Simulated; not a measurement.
# TiSi: a failed or faulty run and its cure

System: TiSi (2 atoms in the cell).
Method of run 1: DFT r2SCAN, scalar-relativistic, plane waves, PAW, no spin polarisation.

The structure derives from a Materials Project entry. The run did not end well. Text and figures count atoms from 1; the logs count them from 0 in places.

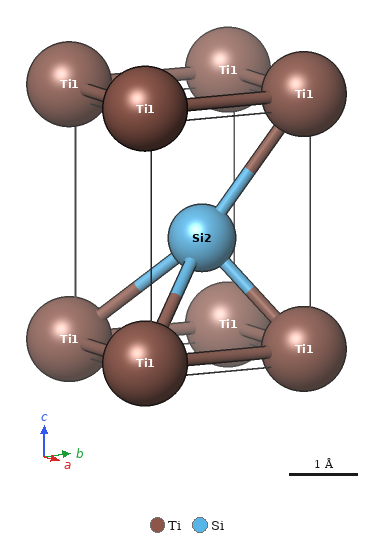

**Figure 1.** The starting structure (ball-and-stick view of the cell of the calculation, set on other vectors, seen slightly off an axis; atoms are numbered from 1 in the order of the input). An atom can appear more than once, as a periodic image.

## Input file, run 1
```yaml
crystal:
  lattice:
    - [3.798949, 0.0, 0.0]
    - [0.0, 1.806697, 2.139481]
    - [0.0, -1.806697, 2.139481]
  atoms:
    - { symbol: Ti, position: [-0.0593694118, -0.0086581126, 0.035699694] }
    - { symbol: Si, position: [0.5156686579, 0.6044503329, 0.4922623771] }
basis:
  ecutwfc: 500
kpoints:
  mp_grid: { grid: [6, 8, 8] }
hamiltonian:
  xc: r2scan
scf:
  occupations: { method: gaussian, width: 0.1 }
output:
  forces: true
  stress: true
  eigenvalues: true
relax:
  adjacent_minimum: "off"
  f_tol: 0.005
  max_steps: 3
  cell: { stress_tol: 0.05 }
```

Launched with:
```bash
dft run input.yaml --threads 1 --pin off --max-ram 2560MiB --backend cpu --events-out ev --progress --plain --runs-dir out
```

Hardware: 1 thread of Intel Xeon @ 2.50GHz (Skylake/Cascade Lake), 32 GiB of memory available, shared host.

## Output, shortened to warnings, some set-up lines, iterations and results (run 1)
```
Error: variable-cell relaxation did not converge after 3 steps: max|allowed force component| = 4.43e-1 eV/Å (threshold 5.0e-3), largest principal stress residual = 2.66e0 GPa on the free part of the cell (threshold 5.0e-2). Raise `relax.max_steps` over both its present limit and 3, loosen the thresholds, or start from a cell closer to the target (`relax.cell.p_target` or …
Basis set: ecut = 500 eV, 741 PW (Γ), exchange–correlation on 120×96×96 points (64 copies of the dense FFT grid, shifted against one another)
Symmetry: 1 space group operations
k-points: 196 of 384 (time reversal used)
Initial density: superposition of atomic densities (neutral atoms: chi_scale 0, normalization atom), corrected by the library's trained network
[...]
SCF iter   1: F=—  HF=-3143.743254 eV  |F-HF|=—  |Δ(HF+E_count)|=         —  Δρ=1.39e-2  dr2=5.39e-2  dr2_τ=2.83e-2  ethr=1.77e-3  ⟨swp⟩=5.0  Hψ=13853  notcnv=0
SCF iter   2: F=—  HF=-3143.787376 eV  |F-HF|=—  |Δ(HF+E_count)|=   4.41e-2  Δρ=4.53e-3  dr2=4.17e-3  dr2_τ=7.70e-4  ethr=3.37e-4  ⟨swp⟩=2.9  Hψ=6187  notcnv=0
SCF iter   3: F=—  HF=-3143.788295 eV  |F-HF|=—  |Δ(HF+E_count)|=   9.18e-4  Δρ=2.06e-3  dr2=8.12e-4  dr2_τ=5.41e-5  ethr=2.60e-5  ⟨swp⟩=2.4  Hψ=3162  notcnv=0
SCF iter   4: F=—  HF=-3143.788771 eV  |F-HF|=—  |Δ(HF+E_count)|=   4.77e-4  Δρ=6.77e-4  dr2=1.97e-4  dr2_τ=1.09e-5  ethr=5.08e-6  ⟨swp⟩=2.7  Hψ=3569  notcnv=0
SCF iter   5: F=—  HF=-3143.788757 eV  |F-HF|=—  |Δ(HF+E_count)|=   1.47e-5  Δρ=1.18e-4  dr2=1.75e-6  dr2_τ=1.81e-7  ethr=1.23e-6  ⟨swp⟩=2.1  Hψ=2996  notcnv=0
[... 20 lines ...]
SCF iter   8: F=—  HF=-3144.477511 eV  |F-HF|=—  |Δ(HF+E_count)|=   5.56e-8  Δρ=4.56e-6  dr2=2.17e-9  dr2_τ=2.86e-10  ethr=3.20e-10  ⟨swp⟩=2.6  Hψ=3822  notcnv=0
SCF iter   9: F=—  HF=-3144.477511 eV  |F-HF|=—  |Δ(HF+E_count)|=   2.31e-9  Δρ=1.09e-6  dr2=1.55e-10  dr2_τ=1.30e-11  ethr=1.35e-11  ⟨swp⟩=2.2  Hψ=3681  notcnv=0
SCF iter  10: F=-3144.477511 eV  HF=-3144.477511 eV  |F-HF|=3.18e-12  |Δ(HF+E_count)|=  1.45e-10  Δρ=1.57e-7  dr2=3.82e-12  dr2_τ=4.54e-13  ethr=1.00e-12  ⟨swp⟩=5.8  Hψ=9509  …
SCF 3 converged in 10 iterations: F = -3144.477511 eV  dr2 = 3.82e-12
relax step   3: F+E_penalty+E_count = -3144.47751078 eV  Δ(F+E_penalty+E_count) = -1.286e-1 eV  max|allowed force component| = 4.428e-1 eV/Å  Δτ_max = 0.0257 Å  P = -0.276 …
Step failed. What follows is not a result of the run: it is the report of the last solve that finished, which converged after 10 SCF iterations.
Free energy (F): -3144.477511 eV
Harris-Foulkes:  -3144.477511 eV  (|F-HF|=3.18e-12)
Internal energy: -3144.471646 eV  (E = F + TS)
E sigma→0 (E₀):  -3144.474578 eV
Entropy (-TS):   -0.005865 eV (-2.933 meV/atom)
Fermi energy:    13.463594 eV
--- Per-component energies (eV) ---
  E_band       = -141.972053
  E_kinetic    = 317.218814
  E_local      = -953.408816  (includes V_loc(G=0)·N_el)
  E_nonlocal   = 32.309443
  E_hartree    = 409.992791
  E_xc         = -146.481183
  E_vxc        = -185.855338  (∫ρ·V_xc dr)
  E_paw        = -1576.751512  (= ΣΔE_a)
  E_vpaw       = -183.557780  (= ΣTr[D̂ρ^β])
  E_aug_tail   = 0.000092  (compensation charges beyond the density's cutoff)
  E_vtau       = 11.335943  (kinetic-family band-sum trace: ∫τ·v_τ [+ j·A + Jᵃ·Aᵃ] dr)
  E_ewald      = -1227.021385
  E_core_change = -0.329890  (= ΣΔE_core)
  E_smearing   = -0.005865  (= −TS)
  E_closure    = 0.000000  (closes the sum)
  Σ components = -3144.477511   (vs F -3144.477511, Δ=0.00e0)
--- Forces (eV/Å), atoms counted from 1 ---
  atom   1  Ti     0.44276458     0.31805092     0.07157737
  atom   2  Si    -0.44276413    -0.31804775    -0.07158552
  max |Σ_I F_I| component: 8.15e-6 eV/Å
--- Stress (GPa, compression-positive) ---
        0.986804       0.962634       0.742214
        0.962634       0.518476      -0.229383
        0.742214      -0.229384      -2.508453
  P = ⅓ Tr σ = -0.3344 GPa (-3.344 kbar)
End of that report.
Error: variable-cell relaxation did not converge after 3 steps: max|allowed force component| = 4.43e-1 eV/Å (threshold 5.0e-3), largest principal stress residual = 2.66e0 GPa on the free part of the cell (threshold 5.0e-2). Raise `relax.max_steps` over both its present limit and 3, loosen the …
```

Diagnose this run and give a change of the input that cures it.

The run did not converge: “variable-cell relaxation did not converge after 3 steps: max|allowed force component| = 4.43e-1 eV/Å (threshold 5.0e-3), largest principal stress residual = 2.66e0 GPa on the free part of the cell (threshold 5.0e-2). Raise `relax.max_steps` over both its present limit and 3, loosen the thresholds, or start from a cell closer to the target (`relax.cell.p_target` or `relax.cell.sigma_target`) …” Its last values aren't those of a finished run.

A run of the same system that converges differs from this input as follows (lines with − go, lines with + come):
```diff
-  max_steps: 3
+  max_steps: 100
```

## Output, shortened to warnings, some set-up lines, iterations and results (run 2)
```
Basis set: ecut = 500 eV, 741 PW (Γ), exchange–correlation on 120×96×96 points (64 copies of the dense FFT grid, shifted against one another)
Symmetry: 1 space group operations
k-points: 196 of 384 (time reversal used)
Initial density: superposition of atomic densities (neutral atoms: chi_scale 0, normalization atom), corrected by the library's trained network
[...]
SCF iter   1: F=—  HF=-3143.743254 eV  |F-HF|=—  |Δ(HF+E_count)|=         —  Δρ=1.39e-2  dr2=5.39e-2  dr2_τ=2.83e-2  ethr=1.77e-3  ⟨swp⟩=5.0  Hψ=13853  notcnv=0
SCF iter   2: F=—  HF=-3143.787376 eV  |F-HF|=—  |Δ(HF+E_count)|=   4.41e-2  Δρ=4.53e-3  dr2=4.17e-3  dr2_τ=7.70e-4  ethr=3.37e-4  ⟨swp⟩=2.9  Hψ=6187  notcnv=0
SCF iter   3: F=—  HF=-3143.788295 eV  |F-HF|=—  |Δ(HF+E_count)|=   9.18e-4  Δρ=2.06e-3  dr2=8.12e-4  dr2_τ=5.41e-5  ethr=2.60e-5  ⟨swp⟩=2.4  Hψ=3162  notcnv=0
SCF iter   4: F=—  HF=-3143.788771 eV  |F-HF|=—  |Δ(HF+E_count)|=   4.77e-4  Δρ=6.77e-4  dr2=1.97e-4  dr2_τ=1.09e-5  ethr=5.08e-6  ⟨swp⟩=2.7  Hψ=3569  notcnv=0
SCF iter   5: F=—  HF=-3143.788757 eV  |F-HF|=—  |Δ(HF+E_count)|=   1.47e-5  Δρ=1.18e-4  dr2=1.75e-6  dr2_τ=1.81e-7  ethr=1.23e-6  ⟨swp⟩=2.1  Hψ=2996  notcnv=0
[... 79 lines ...]
SCF iter   2: F=—  HF=-3144.511402 eV  |F-HF|=—  |Δ(HF+E_count)|=   6.52e-7  Δρ=3.45e-6  dr2=2.39e-9  dr2_τ=9.26e-11  ethr=3.43e-11  ⟨swp⟩=2.1  Hψ=3649  notcnv=0
SCF iter   3: F=—  HF=-3144.511402 eV  |F-HF|=—  |Δ(HF+E_count)|=  8.56e-10  Δρ=2.49e-6  dr2=2.39e-9  dr2_τ=9.08e-11  ethr=1.49e-11  ⟨swp⟩=2.8  Hψ=3871  notcnv=0
SCF iter   4: F=-3144.511402 eV  HF=-3144.511402 eV  |F-HF|=4.55e-12  |Δ(HF+E_count)|=  2.44e-10  Δρ=2.90e-7  dr2=8.15e-12  dr2_τ=4.83e-13  ethr=1.00e-12  ⟨swp⟩=4.8  Hψ=10841 …
SCF 11 converged in 4 iterations: F = -3144.511402 eV  dr2 = 8.15e-12
relax step  11: F+E_penalty+E_count = -3144.51140172 eV  Δ(F+E_penalty+E_count) = +2.205e-6 eV  max|allowed force component| = 3.664e-5 eV/Å  Δτ_max = 0.0000 Å  P = -0.002 …
basis re-selected at this cell: Δ(F+E_penalty+E_count) = +2.205e-6 eV, ΔP = -0.000 GPa vs the last step (what re-selecting the basis moved, of the pressure what is left beyond the Pulay correction that the steps carried, after the strain that the cell walked since its last selection, with what the …
SCF converged after 4 iterations
Free energy (F): -3144.511402 eV
Harris-Foulkes:  -3144.511402 eV  (|F-HF|=4.55e-12)
Internal energy: -3144.505869 eV  (E = F + TS)
E sigma→0 (E₀):  -3144.508635 eV
Entropy (-TS):   -0.005533 eV (-2.766 meV/atom)
Fermi energy:    13.834050 eV
--- Per-component energies (eV) ---
  E_band       = -137.817471
  E_kinetic    = 317.847158
  E_local      = -948.973243  (includes V_loc(G=0)·N_el)
  E_nonlocal   = 32.288410
  E_hartree    = 409.789936
  E_xc         = -146.668437
  E_vxc        = -186.129829  (∫ρ·V_xc dr)
  E_paw        = -1576.876209  (= ΣΔE_a)
  E_vpaw       = -183.771247  (= ΣTr[D̂ρ^β])
  E_aug_tail   = 0.000105  (compensation charges beyond the density's cutoff)
  E_vtau       = 11.341324  (kinetic-family band-sum trace: ∫τ·v_τ [+ j·A + Jᵃ·Aᵃ] dr)
  E_ewald      = -1231.583699
  E_core_change = -0.329890  (= ΣΔE_core)
  E_smearing   = -0.005533  (= −TS)
  E_closure    = 0.000000  (closes the sum)
  Σ components = -3144.511402   (vs F -3144.511402, Δ=0.00e0)
--- Forces (eV/Å), atoms counted from 1 ---
  atom   1  Ti    -0.00002953     0.00001933     0.00000485
  atom   2  Si     0.00004374    -0.00003753    -0.00000024
  max |Σ_I F_I| component: 1.82e-5 eV/Å
--- Stress (GPa, compression-positive) ---
       -0.002301       0.000244      -0.001355
        0.000244      -0.003007      -0.000020
       -0.001354      -0.000020      -0.001355
  P = ⅓ Tr σ = -0.0022 GPa (-0.022 kbar)
--- Relaxed structure (9 steps of the walk, 9 accepted, 2 SCFs on fresh bases) ---
  F+E_penalty+E_count = -3144.51140172 eV   max|allowed force component| = 3.664e-5 eV/Å   (the final SCF, on the basis selected at the relaxed cell)
  cell:  # Å, volume = 28.7078 Å³
    - [3.8221594043507907, -3.1796161232925154e-6, 6.208342584182367e-5]
    - [3.345180656344335e-5, 1.833065690829669, 2.0487193745893655]
    - [3.647611824075421e-5, -1.8330651205634836, 2.0487188930248146]
  atoms:
    - { symbol: Ti, position: [-0.02184970358255438, 0.047895214301348854, 0.013981895900438916] }
[...]
```

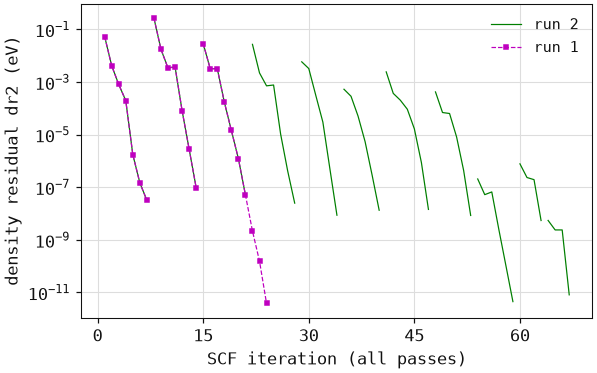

**Figure 2.** Convergence of the two runs: density residual dr2 against the SCF iteration. A break in a curve parts two SCF passes. Run 2 takes 67 iterations in all, and run 1 stops after 24.

## The two runs side by side

| quantity | run 1 | run 2 |
| --- | --- | --- |
| outcome | not converged | converged |
| free energy per atom (eV) | – | −1572.2557 |
| gap on the mesh (eV) | – | 0.00 |
| pressure (GPa) | – | 0.00 |
| volume per atom (Å³) | – | 14.35 |
| largest force (eV/Å) | – | 0.000 |
| SCF iterations | – | 67 |
| irreducible k-points | – | 196 |
| wall time (shared host) | 65 s | 3.9 min |
